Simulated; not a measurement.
```
Be B N
1.0
    -5.01223    2.89381    3.29488
     0.00000   -5.78762    3.29488
     5.01223    2.89381    3.29488
Be B N
1 15 16
Cartesian
  3.7592 -0.7340 6.5837
  -2.4983 -1.4374 3.2916
  1.2536 3.6073 6.5890
  -3.7459 -0.7499 6.5832
  -4.9914 2.8805 3.2878
  -0.0078 -1.4375 3.2912
  -1.2530 0.7175 3.2883
  -1.2531 -0.7344 6.5890
  -2.5026 2.8815 3.2874
  2.5015 -1.4598 3.3002
  1.2525 0.7135 3.2941
  1.2398 -0.7497 6.5848
  -0.0034 2.8816 3.2878
  0.0045 1.4341 6.5953
  3.7592 0.7187 3.3000
  2.4853 2.8806 3.2889
  -1.2530 2.1603 3.2871
  -2.4859 -1.4612 6.5866
  1.2557 -2.1789 3.2863
  1.2396 2.1445 3.2915
  0.0066 0.0093 3.2922
  -0.0202 -1.4611 6.5871
  -1.2531 0.7143 6.5867
  3.7592 2.1570 3.2855
  2.5071 -0.0108 3.2923
  2.4247 -1.5040 6.5778
  1.2503 0.7150 6.5819
  -3.7456 2.1445 3.2913
  -0.0011 2.8830 6.5870
  0.0814 -4.3979 3.2799
  -1.2531 -2.0869 3.2873
  -2.5128 0.0093 3.2925
```

The calculation used DFT PBE+D3(BJ), scalar-relativistic, plane waves, PAW.

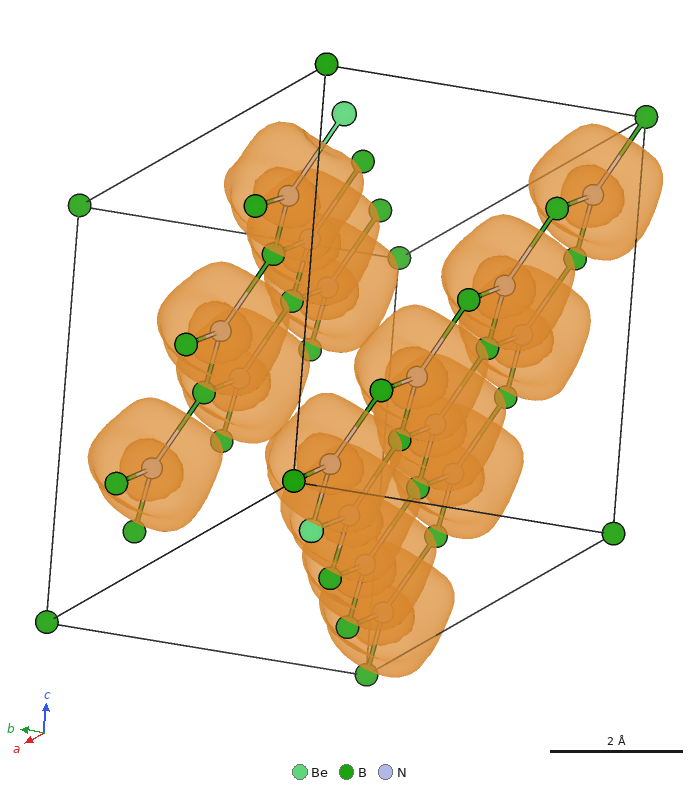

BeB$_{15}$N$_{16}$ (cell charge −1, with a compensating background) (cell with a defect). Isosurface of the electron localisation function at 0.7 (orange), seen at an oblique angle. Core shells and regions of very low density are left out. Sticks mark near contacts.

Core electrons are frozen (PAW), and the valence fields are smoothed inside the atomic spheres.

> Identify the bonds, lone pairs and shells in this picture.

The ELF exceeds this value in 16 regions on N in which the atom's valence shell and bonds are merged, counted in one cell of 32 atoms. Regions shared between cells count once. Along the contacts the grid gives the following. B–N (1.40 Å): the ELF peaks at about 0.90 between the atoms: a short, strongly polar bond. Be–N (1.54 Å): the ELF peaks at about 0.95 between the atoms (a shared but strongly polarised pair).

> Does the calculation give a band gap?

It is gapped, with a Kohn–Sham gap of 4.8 eV at the computed k-points (the band edges may lie off the mesh, which would make the gap smaller).

The PBE+D3(BJ) relaxation behind this (32 atoms in its input) needed 5.4 s of wall time on 4 threads of AMD EPYC 9R45 (Zen 5), with a peak memory of 0.84 GiB. Launch command: `dft run input.yaml --threads 4 --pin off --max-ram 10240MiB --backend cpu --events-out ev --progress --plain --runs-dir out`. The host was shared, and the program was a development build.
